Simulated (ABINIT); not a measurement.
**Run report: AlGaN$_{2}$, geometry relaxation (part 4 of 4)**

AlGaN$_{2}$ (4 atoms in the cell); Kohn-Sham DFT of a periodic cell, PBEsol, JTH PAW PBE v2.0, no spin polarisation (ABINIT 10.8.3); cutoff 707.5 eV, 8×8×4 k-mesh, fermi-dirac of 0.05 eV. The structure derives from a Materials Project entry.

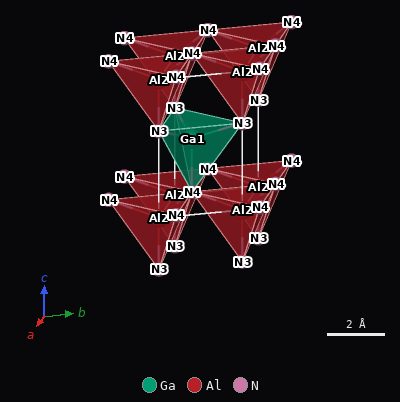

**Figure 1.** The geometry at step 3 of the log (polyhedral view of the cell of the calculation, seen slightly off an axis; polyhedra are completed across the faces of the cell; atoms are numbered from 1 in the order of the input).

Trajectory as extended XYZ (Å, eV, eV/Å), 7 frames, from step=0 to step=6:
```
4
Lattice="3.1453 0.0000 0.0000 -1.5726 2.7239 0.0000 0.0000 0.0000 5.0969" Properties=species:S:1:pos:R:3:forces:R:3 step=0 energy=-2756.32272
Ga    1.5726    0.9080    2.5340    0.0000   0.0000  -0.0154
Al    0.0000    0.0000    5.0931    0.0000   0.0000   0.0524
N     0.0000    0.0000    3.2017    0.0000   0.0000  -0.1470
N     1.5726    0.9080    0.5699    0.0000   0.0000   0.1100
4
Lattice="3.1489 0.0000 0.0000 -1.5744 2.7270 0.0000 0.0000 0.0000 5.1029" Properties=species:S:1:pos:R:3:forces:R:3 step=1 energy=-2756.32378
Ga    1.5744    0.9090    2.5369    0.0000   0.0000  -0.0075
Al    0.0000    0.0000    5.0997    0.0000   0.0000   0.0297
N     0.0000    0.0000    3.2039    0.0000   0.0000  -0.1059
N     1.5744    0.9090    0.5717    0.0000   0.0000   0.0837
4
Lattice="3.1519 0.0000 0.0000 -1.5760 2.7297 0.0000 0.0000 0.0000 5.1078" Properties=species:S:1:pos:R:3:forces:R:3 step=2 energy=-2756.32419
Ga    1.5760    0.9099    2.5391    0.0000   0.0000   0.0013
Al    0.0000    0.0000    5.1052    0.0000   0.0000   0.0051
N     0.0000    0.0000    3.2048    0.0000   0.0000  -0.0487
N     1.5760    0.9099    0.5740    0.0000   0.0000   0.0423
4
Lattice="3.1521 0.0000 0.0000 -1.5760 2.7298 0.0000 0.0000 0.0000 5.1076" Properties=species:S:1:pos:R:3:forces:R:3 step=3 energy=-2756.32425
Ga    1.5760    0.9099    2.5390    0.0000   0.0000   0.0030
Al    0.0000    0.0000    5.1051    0.0000   0.0000   0.0000
N     0.0000    0.0000    3.2038    0.0000   0.0000  -0.0278
N     1.5760    0.9099    0.5747    0.0000   0.0000   0.0248
4
Lattice="3.1517 0.0000 0.0000 -1.5759 2.7295 0.0000 0.0000 0.0000 5.1061" Properties=species:S:1:pos:R:3:forces:R:3 step=4 energy=-2756.32429
Ga    1.5759    0.9098    2.5384    0.0000   0.0000   0.0041
Al    0.0000    0.0000    5.1038    0.0000   0.0000  -0.0035
N     0.0000    0.0000    3.2017    0.0000   0.0000  -0.0004
N     1.5759    0.9098    0.5755    0.0000   0.0000  -0.0001
4
Lattice="3.1516 0.0000 0.0000 -1.5758 2.7294 0.0000 0.0000 0.0000 5.1057" Properties=species:S:1:pos:R:3:forces:R:3 step=5 energy=-2756.32429
Ga    1.5758    0.9098    2.5382    0.0000   0.0000   0.0031
Al    0.0000    0.0000    5.1034    0.0000   0.0000  -0.0019
N     0.0000    0.0000    3.2014    0.0000   0.0000   0.0000
N     1.5758    0.9098    0.5755    0.0000   0.0000  -0.0012
4
Lattice="3.1516 0.0000 0.0000 -1.5758 2.7294 0.0000 0.0000 0.0000 5.1056" Properties=species:S:1:pos:R:3:forces:R:3 step=6 energy=-2756.32429
Ga    1.5758    0.9098    2.5382    0.0000   0.0000   0.0021
Al    0.0000    0.0000    5.1032    0.0000   0.0000  -0.0006
N     0.0000    0.0000    3.2013    0.0000   0.0000  -0.0006
N     1.5758    0.9098    0.5754    0.0000   0.0000  -0.0009
```

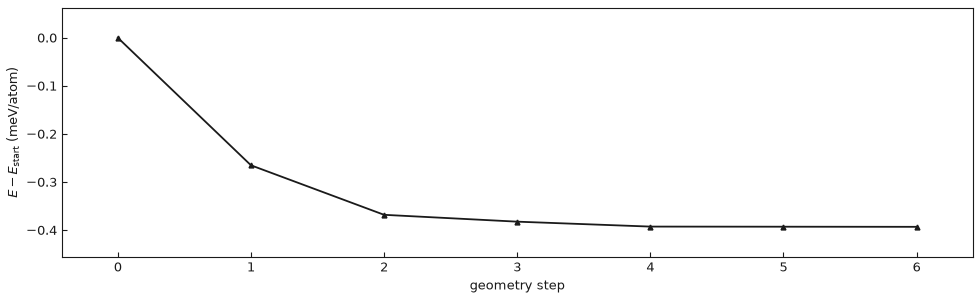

**Figure 2.** Progress of the relaxation, step by step (steps are counted from 0). The largest move relative to the cell is that of N3, 0.006 Å. Largest moves by element: N 0.006 Å, Al 0.001 Å. Ga stays in place. After 6 geometry steps the energy has fallen by 0.4 meV per atom. Largest force component: 0.15 eV/Å at the start, 0.0021 eV/Å at the end. (Atoms are counted from 1 in the order of the input.)

This output came from the following input.

Input:
```
# Pseudopotentials
pp_dirpath "./"
pseudos "Ga.GGA_PBE-JTH.xml, Al.GGA_PBE-JTH.xml, N.GGA_PBE-JTH.xml"

# Structure
acell 5.9437227819 5.9437227817 9.631733236
rprim
     1.0000000000     0.0000000000     0.0000000000
    -0.5000000000     0.8660254038     0.0000000000
     0.0000000000     0.0000000000     1.0000000000
ntypat 3
znucl 31 13 7
natom 4
typat 1 2 3 3
xred
     0.6666666667     0.3333333333     0.4971742100
     0.0000000000     0.0000000000     0.9992637700
     0.0000000000     0.0000000000     0.6281583900
     0.6666666667     0.3333333333     0.1118036400
chkprim 0
chksymtnons 0
tolsym 1.0e-6

# Plane-wave basis
ecut 26.0
pawecutdg 48.0
pawxcdev 0

# k points
kptopt 1
ngkpt 8 8 4
nshiftk 1
shiftk 0.0 0.0 0.0

# Exchange and correlation
ixc -116133

# Bands and occupations
nband 17
occopt 3
tsmear 0.05 eV

# SCF cycle
nstep 100
tolvrs 1.0e-9

# Output
iomode 3
prtwf 0
prtden 0
prteig 0
prtebands 0
enunit 2

# Relaxation
ionmov 2
ntime 60
tolmxf 5.0e-5
optcell 2
dilatmx 1.08
ecutsm 0.5
```

Run as:
```bash
abinit run.abi > log 2>&1
```

Results in brief:

- outcome: converged
- space group (tolerance 0.01 Å): P3m1 (156)
- electrons treated: 26
- free energy: −2756.3243 eV
- Fermi energy: 7.844 eV
- gap on the k-point mesh: 2.77 eV
- pressure: 0.00 GPa
- final volume: 43.92 Å³
- largest force (length of the vector) at the end: 0.002 eV/Å
- final cell: a = 3.152 Å, b = 3.152 Å, c = 5.106 Å, α = 90.00°, β = 90.00°, γ = 120.00°
- hardware: 1 thread of Intel Xeon (Granite Rapids), 32 GiB of memory available, shared host
- wall time: 3.7 min
- peak memory: 0.17 GiB
